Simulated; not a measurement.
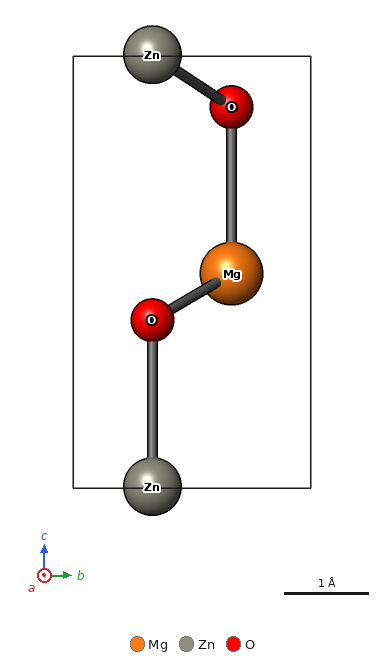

Lattice vibrations of crystalline MgZnO$_{2}$, space group P3m1 (No. 156), at the zone centre. A ball-and-stick model of the cell of the calculation, seen along the a axis.

Computed with an electronic-structure code, DFT PBE, scalar-relativistic, plane waves, PAW.

The input:
```yaml
crystal:
  lattice:
    - [3.2985272943, -2.9e-09, 0.0]
    - [-1.6492636446, 2.8566084333, 0.0]
    - [0.0, 0.0, 5.2029535561]
  atoms:
    - { symbol: Mg, position: [0.3333333333, 0.6666666667, 0.4968194042] }
    - { symbol: Zn, position: [0.6666666667, 0.3333333333, 0.0037418514] }
    - { symbol: O, position: [0.3333333333, 0.6666666667, 0.8824059271] }
    - { symbol: O, position: [0.6666666667, 0.3333333333, 0.3890328074] }
basis:
  ecutwfc: 420
kpoints:
  mp_grid: { grid: [12, 12, 6] }
hamiltonian:
  xc: pbe
scf:
  occupations: { method: fixed }
output:
  eigenvalues: true
phonons:
  method: dfpt
  dielectric: true
  rigid_motions: translations
  eigenvectors: true
  qmesh: [3, 3, 1]
  temperatures: { t_max: 1000, t_step: 100 }
  qpath:
    path:
      - [[0.0, 0.0, 0.0], [0.5, 0.0, 0.0], [0.33333333, 0.33333333, 0.0], [0.0, 0.0, 0.0], [0.0, 0.0, 0.5], [0.5, 0.0, 0.5], [0.33333333, 0.33333333, 0.5], [0.0, 0.0, 0.5]]
      - [[0.5, 0.0, 0.5], [0.5, 0.0, 0.0]]
      - [[0.33333333, 0.33333333, 0.5], [0.33333333, 0.33333333, 0.0]]
    npoints: 8
```

Launched with:
```bash
dft run input.yaml --threads 1 --pin off --max-ram 2560MiB --backend cpu --events-out ev --progress --plain --runs-dir out
```

Frequencies are those without the non-analytic (LO–TO) term.

### List the optical modes.

The calculation's cell holds 4 atoms, so there are 9 optical modes, in 6 levels. The optical modes span 3E + 3A₁. No level is unstable.

| level | symmetry | frequency (cm⁻¹) | activity |
| --- | --- | --- | --- |
| 1 | E | 129 | infrared- and Raman-active |
| 2 | A₁ | 305 | infrared- and Raman-active |
| 3 | E | 371 | infrared- and Raman-active |
| 4 | A₁ | 424 | infrared- and Raman-active |
| 5 | E | 508 | infrared- and Raman-active |
| 6 | A₁ | 512 | infrared- and Raman-active |

The displacement patterns (one member of each degenerate set):

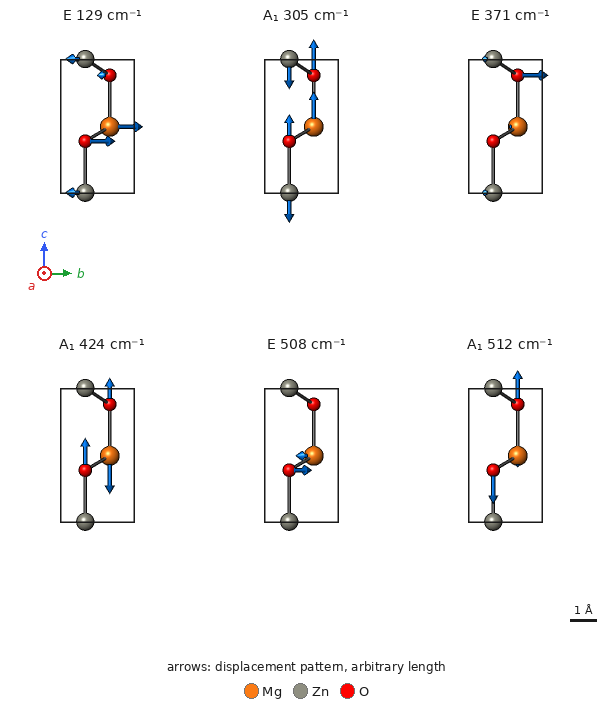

Time and hardware: the PBE phonon run behind this needed 17 min of wall time on one thread of Arm Neoverse V2, with a peak memory of 1.4 GiB. The host was shared, so the time is rough. The program was a development build.
